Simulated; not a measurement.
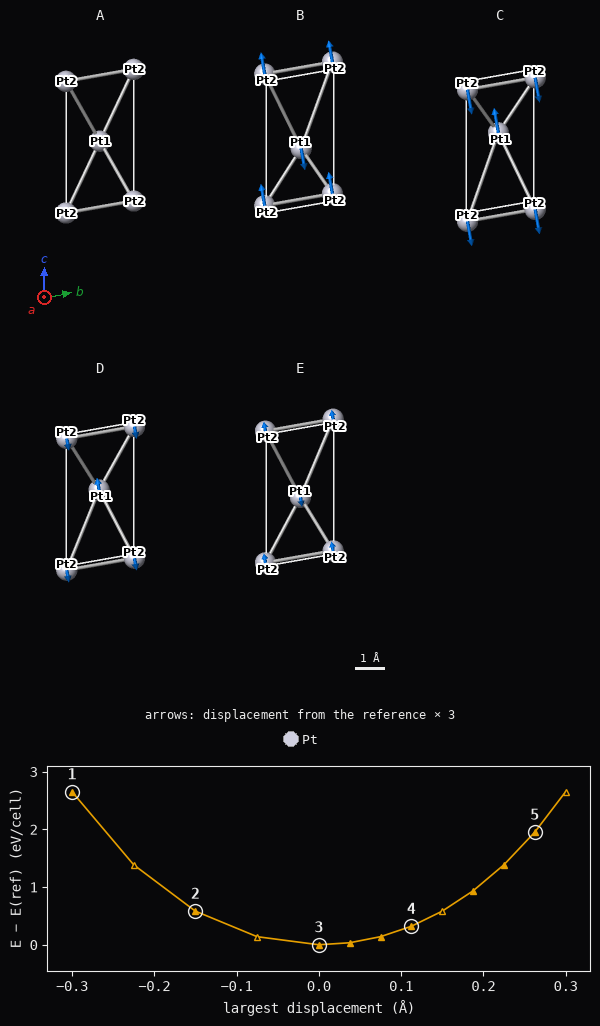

A scan of crystalline Pt (Fm-3m): a normal mode of wave vector (0, 0, 1/2) of the primitive cell, folded into a doubled cell, is frozen in with the cell fixed, the amplitude being the largest displacement of an atom. The frames are shuffled; the numbered points of the plot belong to them. Hollow markers are points alike by symmetry, not computed again. The picture is a ball-and-stick view of the cell of the calculation, seen along the a axis. Blue arrows: displacements from the reference.

The calculation used DFT PBE, scalar-relativistic, plane waves, PAW. Settings: plane-wave cutoff 420 eV; k-point mesh 24 × 24 × 24; occupations gaussian; smearing width 0.15 eV; no spin polarisation. Energies (free energies at the smearing named) are counted from the relaxed crystal.

> Which frame belongs to which numbered point?

Point 1 is frame C (the amplitude −0.30 Å, 2.65 eV/cell); 2 is frame D (the amplitude −0.15 Å, 0.58 eV/cell); 3 is frame A (the amplitude 0.00 Å, 0.00 eV/cell); 4 is frame E (the amplitude 0.1125 Å, 0.32 eV/cell); 5 is frame B (the amplitude 0.2625 Å, 1.95 eV/cell). The harmonic wavenumber of the mode is 185 cm⁻¹, a stable vibration. Of the computed points the lowest is at the amplitude 0.00 Å, 0.00 eV/cell. The well is symmetric. At the highest point the shortest interatomic distance is 2.34 Å, against 2.81 Å in the reference. The distortion takes the space group from Fm-3m to R-3m.

Wall times, where recorded: PBE single point (9 runs, 2 atoms), 16 to 23 s each; PBE phonon run, 1.7 min. They ran on 2 threads of Intel Xeon at 2.7 GHz. Launch command: `dft run input.yaml --threads 2 --pin off --max-ram 5120MiB --backend cpu --events-out ev --progress --plain --runs-dir out`. Each time covers all that its run computed. The hosts were shared with other jobs. The program was a development build.
